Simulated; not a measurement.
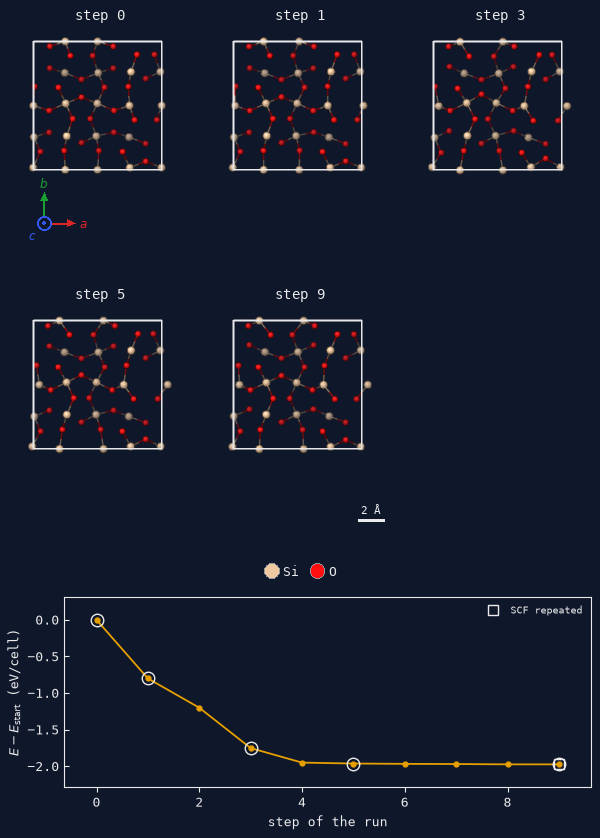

Frames of a relaxation of a defect cell of composition Si8O15 (cell charge +2), marked on the history of the run. A ball-and-stick model of the larger cell on standard axes (2 times the calculation's cell) (origin shifted), seen along the c axis.

Atoms near the defect were shaken at random by about 0.03 Å in each direction, so part of the fall in energy undoes that.

These are results of DFT PBEsol, scalar-relativistic, plane waves, PAW, not measurements. Set-up: plane-wave cutoff 420 eV; k-point mesh 2 × 2 × 2; occupations gaussian; smearing width 0.02 eV; mesh shifted by (0.5, 0.5, 0.5); collinear spin; atoms relaxed in a fixed cell; force threshold 0.03 eV/Å; at most 40 steps.

What happens along the run?

Over 8 accepted moves (9 points after the start) the energy falls by 1.974 eV per cell of the calculation. Largest force component: 2.7 eV/Å at the start, 0.013 eV/Å at the end. 1 step only repeated the SCF at the same geometry. The forces were under the threshold at step 6, but the run went on from there. The largest move is that of a Si atom, 0.58 Å along [1 0 −1]. By element the largest moves are Si 0.58 Å, O 0.35 Å. The cell doesn't change. Among the contacts that change: Si–Si 3.090 → 4.232 Å, O–Si 1.600 → 1.560 Å, O–Si 1.588 → 1.571 Å, O–Si 1.643 → 1.658 Å. Among the angles between lasting bonds that change: Si–O–Si 148.6° → 130.5°, Si–O–Si 154.2° → 145.5°, O–Si–O 113.9° → 121.4°. The program noted that the starting moments weren't kept. From step 0 to 1: Si atoms move most (0.16 Å), energy −0.800 eV per cell of the calculation. From step 1 to 3: Si atoms move most (0.33 Å), energy −0.951 eV per cell of the calculation. From step 3 to 5: an O atom moves most (0.13 Å), energy −0.211 eV per cell of the calculation. From step 5 to 9: O atoms move most (0.21 Å), energy −11.1 meV per cell of the calculation.

```json
{"step": "0", "E − E(0), meV/atom": "0.00", "largest force component, eV/Å": "2.7084", "note": ""}
{"step": "1", "E − E(0), meV/atom": "-34.80", "largest force component, eV/Å": "2.5139", "note": ""}
{"step": "2", "E − E(0), meV/atom": "-52.19", "largest force component, eV/Å": "3.5469", "note": ""}
{"step": "3", "E − E(0), meV/atom": "-76.15", "largest force component, eV/Å": "1.0174", "note": ""}
{"step": "4", "E − E(0), meV/atom": "-84.78", "largest force component, eV/Å": "0.1705", "note": ""}
{"step": "5", "E − E(0), meV/atom": "-85.33", "largest force component, eV/Å": "0.0433", "note": ""}
{"step": "6", "E − E(0), meV/atom": "-85.52", "largest force component, eV/Å": "0.0194", "note": ""}
{"step": "7", "E − E(0), meV/atom": "-85.63", "largest force component, eV/Å": "0.1855", "note": ""}
{"step": "8", "E − E(0), meV/atom": "-85.82", "largest force component, eV/Å": "0.0139", "note": ""}
{"step": "9", "E − E(0), meV/atom": "-85.82", "largest force component, eV/Å": "0.0135", "note": "same geometry, SCF repeated"}
```

Limits of the set-up: the periodic images lie only 7.0 Å apart, so the values are limited by the cell's size; the cell is charged, on a uniform background, and energies carry no finite-size correction.

The PBEsol relaxation behind this (23 atoms in its input) took 52 s (wall time) on 8 threads of Arm Neoverse V2, with a peak memory of 1.3 GiB. The command was `dft run input.yaml --threads 8 --pin off --max-ram 16384MiB --backend cpu --events-out ev --progress --plain --runs-dir out`. The host was shared, so the time is rough. The program was a development build.
